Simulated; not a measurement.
Structure data:

```
Al Ru
1.0
     2.91681    0.00000    0.00000
     0.00000    2.91681    0.00000
     0.00000    0.00000    2.84202
Al Ru
1 1
Cartesian
  0.0000 0.0000 0.0000
  1.4584 1.4584 1.4210
```

**What would you see if this were drawn?**

Its composition is AlRu. Strictly the space group is P4/mmm (No. 123, within 0.01 Å). It is a distorted form of a primitive cubic structure, space group Pm-3m (No. 221) within 0.25 Å: caesium chloride (CsCl, B2) type. Cell content 1 Al, 1 Ru; Z = 1.

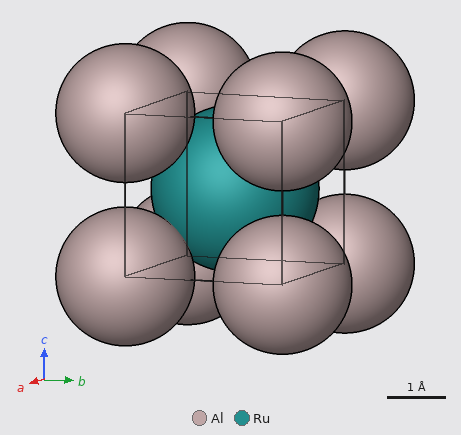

Shown here is a space-filling view of the crystal, taken slightly off an axis. Atoms at the boundary of the unit cell (the box) are drawn once for each face, edge or corner they touch.

Its origin is a structure as deposited in the Crystallography Open Database. The cell was then strained or its atoms displaced on purpose. It went into a calculation with the program.

At this level of theory the run's own cell isn't at rest (compressed, at 23 GPa), so its distances can differ from those at equilibrium, the more so the softer the solid.

The PBEsol single point behind this (2 atoms in its input) took 11 s on one thread of Arm Neoverse V1, with a peak memory of 0.39 GiB. Command: `dft run input.yaml --threads 1 --pin off --max-ram 2560MiB --backend cpu --events-out ev --progress --plain --runs-dir out`. The host was shared with other jobs. The program was a development build.
